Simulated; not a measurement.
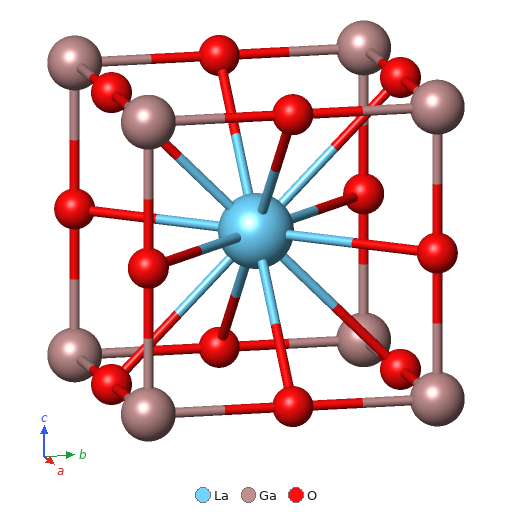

System: LaGaO₃, space group Pm-3m (No. 221). The picture shows the cell.

Input of the run:
```
crystal:
  lattice:
    - [3.8646758315, 0.0, 0.0]
    - [0.0, 3.8646758315, 0.0]
    - [0.0, 0.0, 3.8646758315]
  atoms:
    - { symbol: La, position: [0.5, 0.5, 0.5] }
    - { symbol: Ga, position: [0.0, 0.0, 0.0] }
    - { symbol: O, position: [0.0, 0.5, 0.0] }
    - { symbol: O, position: [0.0, 0.0, 0.5] }
    - { symbol: O, position: [0.5, 0.0, 0.0] }
kpoints:
  mp_grid: { grid: [6, 6, 6] }
hamiltonian:
  xc: pbesol
scf:
  occupations: { method: fixed }
phonons:
  method: dfpt
  dielectric: true
  qpoints: [[0, 0, 0]]
  rigid_motions: translations
```

Launched with:
```bash
dft run input.yaml --threads 4 --pin off --max-ram 5529MiB --backend cpu --events-out ev --progress --plain --runs-dir out
```

Method: Born effective charges by linear response at the zone centre, in units of the proton charge, Cartesian axes of the given cell; DFT, PBEsol, plane waves, PAW. Level: PBEsol, no spin polarisation.

periodic directions 3; potentials PAW; wave cutoff 420 eV; k mesh 6×6×6.

What does the calculation give for the mean Born effective charge of each atom? The cases: La; Ga; O 1; O 2; O 3.

The largest in size is that of La, 4.48 e, and the charges add up to 0.00 e. O 1, O 2 and O 3 are equally anisotropic; for O 1: its diagonal components run from −2.81 to −2.45 e. The Born charge xx, in e, is 4.482 for La, 3.223 for Ga, −2.447 for O 1, −2.447 for O 2 and −2.812 for O 3. The Born charge zz, in e, is 4.482 for La, 3.223 for Ga, −2.447 for O 1, −2.812 for O 2 and −2.447 for O 3.

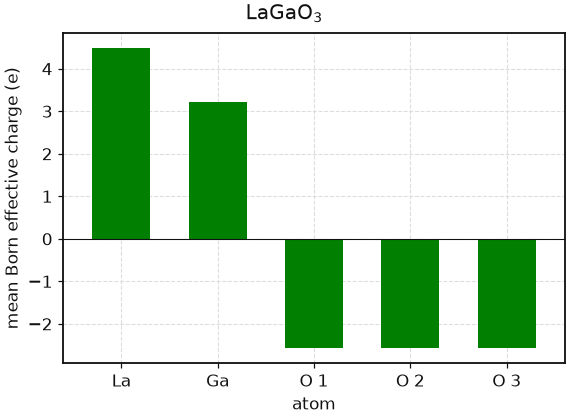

Run time: the PBEsol phonon run behind this needed 40 s of wall time on 4 threads of Arm Neoverse V1, with a peak memory of 0.85 GiB. The host was shared with other jobs. The program was a development build.
